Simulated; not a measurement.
Sb: several calculations on one system

**1. A change**

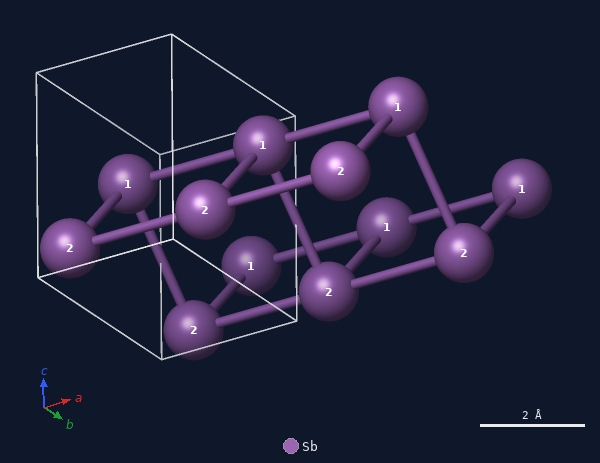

This is a symmetric starting cell of Sb. The picture is a ball-and-stick view of the cell of the calculation, repeated 2 × 2 × 1 with one cell outlined, seen from a free direction.

The calculation used an electronic-structure code, DFT PBEsol, scalar-relativistic, plane waves, PAW. (plane-wave cutoff 420 eV; k-point mesh 14 × 10 × 10; occupations gaussian; smearing width 0.1 eV; no spin polarisation)

Now this is done to it. The cell is strained by +3.9 % along c, +2.7 % along b, +1.9 % along a (volume +8.7 %) and atoms are displaced by 0.03 Å relative to the cell: Sb1 0.03 Å along [2 0 −1]. No relaxation follows. The starting cell wasn't computed here and needn't be at equilibrium, so the pressure needn't be due to the change alone.

> What does the calculation give for the changed structure?

Some distances before and after: Sb–Sb 3.040 → 3.163 Å, Sb–Sb 3.152 → 3.231 Å, Sb–Sb 3.122 → 3.184 Å. The space group stays P2_1/m (No. 11). The pressure is −5.9 GPa (not all of it need come from the change, since the unchanged cell can be under pressure at this level too). The principal stresses (compression positive) are −5.5 GPa roughly along a, −5.7 GPa along b, −6.4 GPa along [−1 0 3]. The largest forces, 0.021 eV/Å, act on Sb1 and Sb2.

Drawn alike, the variant:

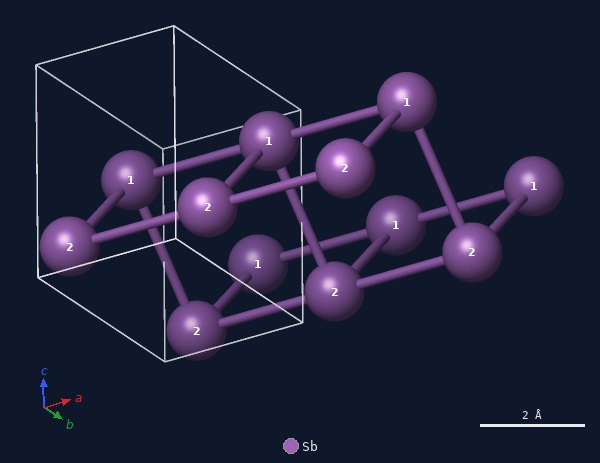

**2. A change**

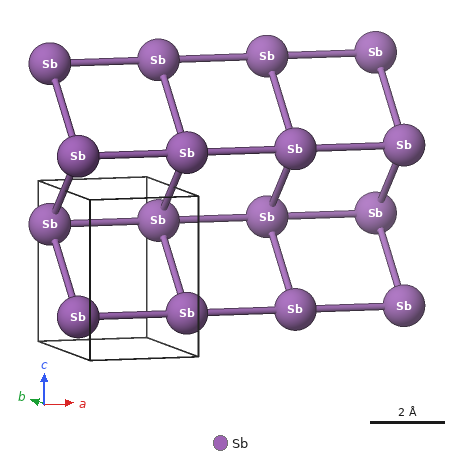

Reference structure: a symmetric starting cell of Sb. The picture is a ball-and-stick view of the cell of the calculation, repeated 3 × 1 × 2 with one cell outlined, seen slightly off an axis.

Method: DFT r2SCAN, scalar-relativistic, plane waves, PAW. Set-up: plane-wave cutoff 500 eV; k-point mesh 14 × 10 × 10; occupations gaussian; smearing width 0.1 eV; no spin polarisation.

The variant: All lengths are scaled by +2.3 % (volume +6.9 %), the atoms keeping their fractional coordinates. No relaxation follows. The starting cell wasn't computed here and needn't be at equilibrium, so the pressure needn't be due to the change alone.

Input
```yaml
crystal:
  lattice:
    - [3.1929682852, 0.0, 0.0]
    - [0.0, 4.4457719068, 0.0]
    - [-0.039794479, 0.0, 4.5054242552]
  atoms:
    - { symbol: Sb, position: [0.988611, 0.75, 0.758834] }
    - { symbol: Sb, position: [0.011389, 0.25, 0.241166] }
basis:
  ecutwfc: 500
kpoints:
  mp_grid: { grid: [14, 10, 10] }
hamiltonian:
  xc: r2scan
scf:
  occupations: { method: gaussian, width: 0.1 }
output:
  forces: true
  stress: true
  eigenvalues: true
```

**What is the effect?**

Some distances before and after: Sb–Sb 3.152 → 3.223 Å, Sb–Sb 3.122 → 3.193 Å, Sb–Sb 3.040 → 3.109 Å. The space group stays P2_1/m (No. 11). The pressure is −4.0 GPa (not all of it need come from the change, since the unchanged cell can be under pressure at this level too). The principal stresses (compression positive) are −3.5 GPa along b, −3.9 GPa along c, −4.6 GPa along a. The largest forces, 0.055 eV/Å, act on Sb1 and Sb2; on Sb1 it points along [3 0 1].

The changed structure in the same view:

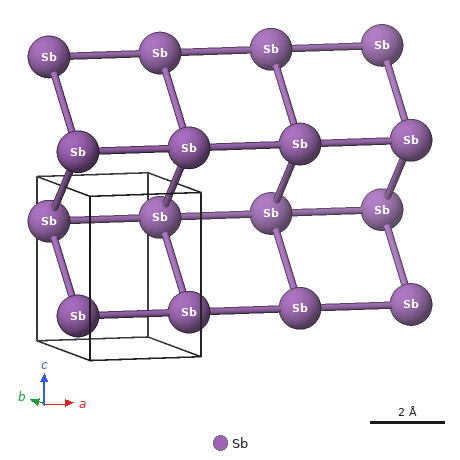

**3. Distortion**

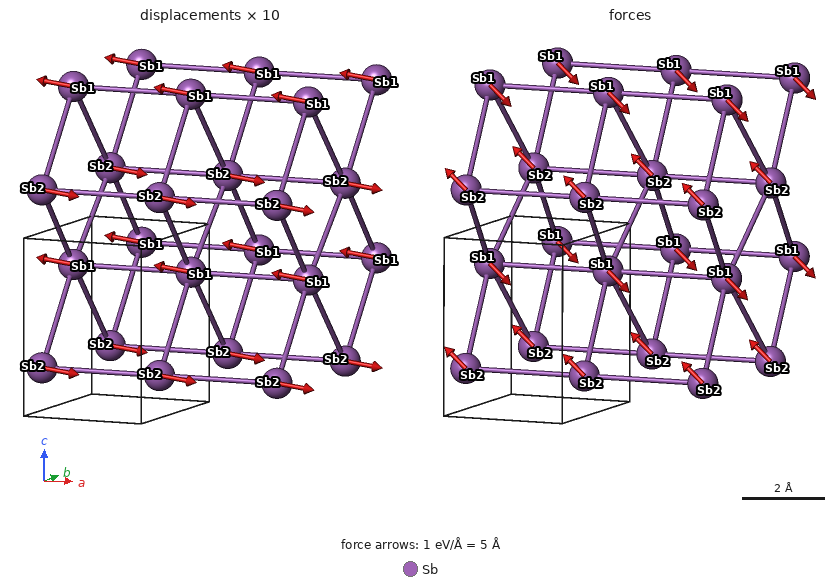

Left: a symmetric starting cell of Sb, with red arrows for the displacements applied to it (without the part that the change of the cell carries along). Right: the displaced structure with the computed forces. Besides, the cell is strained by +1.0 % along [3 0 1], +0.2 % along [1 0 −2], −0.9 % along b (volume +0.3 %). The picture is a ball-and-stick view of the cell of the calculation, repeated 2 × 2 × 2 with one cell outlined, seen slightly off an axis.

These are results of DFT PBEsol, scalar-relativistic, plane waves, PAW, not measurements. Set-up: plane-wave cutoff 420 eV; k-point mesh 14 × 10 × 10; occupations gaussian; smearing width 0.1 eV; no spin polarisation.

Describe the distortion and the response.

Answer. Atoms are displaced by 0.10 Å relative to the cell: Sb1 0.10 Å roughly along −a. No relaxation follows. The starting cell wasn't computed here and needn't be at equilibrium, so the pressure needn't be due to the change alone. Some distances before and after: Sb–Sb 3.122 → 3.150 Å, Sb–Sb 3.152 → 3.172 Å, Sb–Sb 3.040 → 3.026 Å. The space group stays P2_1/m (No. 11). The pressure is −2.4 GPa (not all of it need come from the change, since the unchanged cell can be under pressure at this level too). The principal stresses (compression positive) are −1.5 GPa along b, −2.0 GPa along c, −3.6 GPa along a. The largest forces, 0.15 eV/Å, act on Sb1 and Sb2; on Sb1 it points along [3 0 −2]. The forces mostly point back along the displacements (cosine −0.82).

Wall time of the runs with 2 atoms in the input: PBEsol single point (2 runs), 23 to 28 s each; r2SCAN single point, 46 s. They ran on one thread (processor not recorded). This isn't a like-for-like benchmark. The program was a development build.
